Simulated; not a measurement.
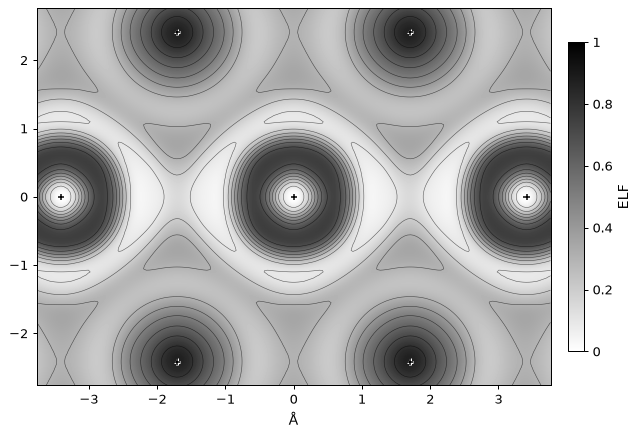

The electron localisation function on a plane through atoms (crosses mark nuclei in the plane).

Method: DFT PBE, scalar-relativistic, plane waves, PAW.

Candidates:
A. Ni, a = 3.37 Å, b = 3.37 Å, c = 3.37 Å, α = 90.00°, β = 90.00°, γ = 90.00°. Space group Fm-3m; changed on purpose from its base cell (volume × 0.88); computed pressure about 35 GPa in this cell; spin-polarised.
B. ScAg, a = 3.41 Å, b = 3.41 Å, c = 3.41 Å, α = 90.00°, β = 90.00°, γ = 90.00°. Space group Pm-3m.
C. InTe, a = 6.02 Å, b = 6.02 Å, c = 6.02 Å, α = 90.00°, β = 90.00°, γ = 90.00°. Space group Fm-3m; changed on purpose from its base cell (volume × 0.88); computed pressure about 7 GPa in this cell; computed without spin polarisation.

Which candidate gave the map?

Candidate B: ScAg on the (101) plane of the conventional cell, which holds Sc and Ag. Sc–Ag (2.95 Å): the ELF is about 0.25 at the midpoint; no shared electron pair shows on this line.

Time and hardware: 3 timed runs behind this (PBE single point) took 3.9 to 14 s of wall time each, on one thread of Arm Neoverse N1 or Arm Neoverse V1. The hosts were shared with other jobs. The program was a development build.
